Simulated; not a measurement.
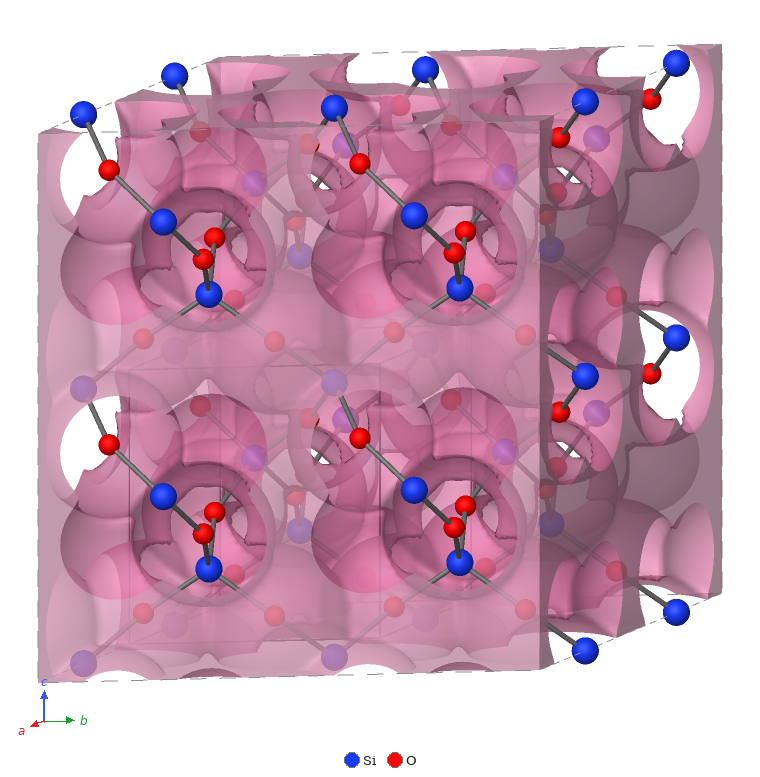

The pink surface encloses the points that the centre of a probe sphere of radius 0.20 Å can occupy in SiO2 (P6_222), computed on a grid of about 0.14 Å (2×2×2 cells shown, view slightly off an axis; pale faces close the region where the box cuts it).

Hard-sphere model; Shannon crystal radii (six-coordinate where tabulated): Si 0.54 Å, O 1.26 Å.

The cell is taken from coordinates from a relaxation with DFT, PAW plane waves, r2scan.

```
Si O
1.0
     5.05845    0.00000    0.00000
    -2.52923    4.38075    0.00000
     0.00000    0.00000    5.54168
Si O
3 6
Direct
  0.50000 0.00000 0.00000
  0.50000 0.50000 0.33333
  0.00000 0.50000 0.66667
  0.41640 0.20820 0.16667
  0.20820 0.41640 0.50000
  0.79180 0.20820 0.83333
  0.58360 0.79180 0.16667
  0.79180 0.58360 0.50000
  0.20820 0.79180 0.83333
```

### Is the space open to the probe made of pockets or channels?

Where they connect, they form a three-dimensional network.

### What share of the cell can the probe's centre reach?

About 39 % of the volume (48 Å³ of 122.8 Å³).

### Give the largest included and the largest free sphere.

The largest sphere that fits anywhere has a diameter of 2.02 Å; the largest that can travel through the crystal, about 1.6 Å.

### How does the connectivity change as the probe shrinks?

Below a radius of about 0.81 Å the space forms a three-dimensional network. These are grid estimates, good to about 0.05 Å.

The run behind this (9 atoms in its input) took 63 s of wall time on 2 threads of Intel Xeon 6975P-C (Granite Rapids). The command was `dft run input.yaml --threads 2 --pin off --max-ram 3584MiB --backend cpu --events-out ev --progress --plain --runs-dir out`. The host was shared, and the program was a development build.
